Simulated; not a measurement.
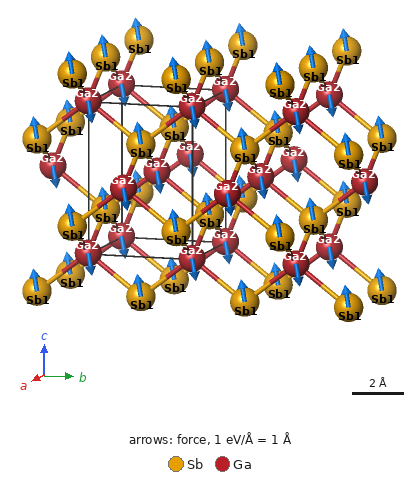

Starting geometry of a crystal of GaSb (set up in P1) with the computed forces as blue arrows. Style: ball-and-stick. Shown: the conventional cell (2 times the calculation's cell), repeated 1 × 2 × 1 with one cell outlined, slightly off an axis. Lengths and directions refer to the drawn axes.

The run lets the atoms move in a fixed cell.

Level of theory: Kohn-Sham DFT of a periodic cell, HSE06 with D3(BJ), spin-orbit coupling, built-in PAW.

Input
```yaml
crystal:
  lattice:
    - [0.0, 3.059, 3.059]
    - [3.059, 0.0, 3.059]
    - [3.059, 3.059, 0.0]
  atoms:
    - { symbol: Sb, position: [0.739528, 0.758249, 0.738838] }
    - { symbol: Ga, position: [0.009328, -0.001523, 0.003141] }
hamiltonian:
  xc: hse06
  pseudopotentials: { kind: paw_fr }
  dispersion: d3bj
magnetization:
  noncollinear: true
  spin_orbit: true
kpoints:
  mp_grid: { grid: [4, 4, 4] }
scf:
  occupations: { method: gaussian, width: 0.05 }
output:
  forces: true
  stress: true
relax:
  f_tol: 0.01
  max_steps: 40
```

Launched with:
```bash
dft run input.yaml --threads 2 --pin off --max-ram 5632MiB --backend cpu --events-out ev --progress --plain --runs-dir out
```

Is this structure relaxed? If not, where do the atoms go?

It isn't relaxed: the largest force vector, on Ga atoms, is 0.92 eV/Å. The atoms end up moving mostly along the starting forces (cosine between the two patterns 1.00). The largest moves, 0.055 Å, are those of Sb1 and Ga2. Sb1 goes roughly along [0 −1 2]. Largest moves by element: Sb 0.055 Å, Ga 0.055 Å. The lattice vectors keep their values. Some distances before and after: Sb1–Ga2 2.736 → 2.649 Å, Sb1–Ga2 (another image) 2.581 → 2.649 Å, Sb1–Ga2 (another image) 2.686 → 2.649 Å. Bond angles that change, for instance: Ga2–Sb1–Ga2 113.2° → 109.5°, Sb1–Ga2–Sb1 113.2° → 109.5°, Ga2–Sb1–Ga2 105.9° → 109.5°. The space group (tolerance 0.01 Å) goes from P1 (No. 1) to F-43m (No. 216). Over 3 accepted moves (4 points after the start) the energy falls by 25.5 meV per atom. Largest force component: 0.89 eV/Å at the start, 0.00019 eV/Å at the end. 1 step only repeated the SCF at the same geometry. Cost: 16 min on 2 threads of Arm Neoverse V1, on a shared host, peak memory 2.8 GiB.
